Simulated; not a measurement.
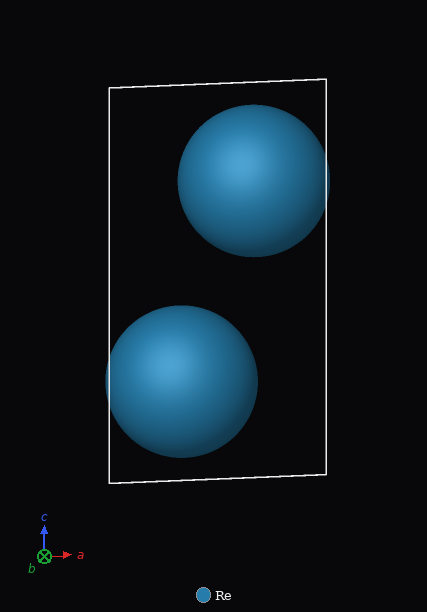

The crystal in a spheres-only representation, seen along the b axis. The wireframe shows the unit cell.

The box has a = 2.60 Å, b = 2.57 Å, c = 4.16 Å, α = 89.36°, β = 88.27°, γ = 118.70°.

How many atoms count towards one cell?

Answer. 2 (rhenium), counting shared atoms by their share.

Which higher symmetry does the arrangement come close to?

Answer. Strictly the space group is P-1 (No. 2, within 0.01 Å). It is a distorted form of a primitive hexagonal structure, space group P6_3/mmc (No. 194) within 0.25 Å: hexagonal close-packed (Mg type).

Source of the structure: a structure as deposited in the Crystallography Open Database. The cell was then strained or its atoms displaced on purpose. A calculation with the program used it as input.

At this level of theory the cell isn't at rest (compressed, at 93 GPa), so its distances can differ from those at equilibrium, the more so the softer the solid.

The run behind this (2 atoms in its input) took 22 s of wall time on one thread of Arm Neoverse V2, with a peak memory of 0.55 GiB. The host was shared, and the program was a development build.
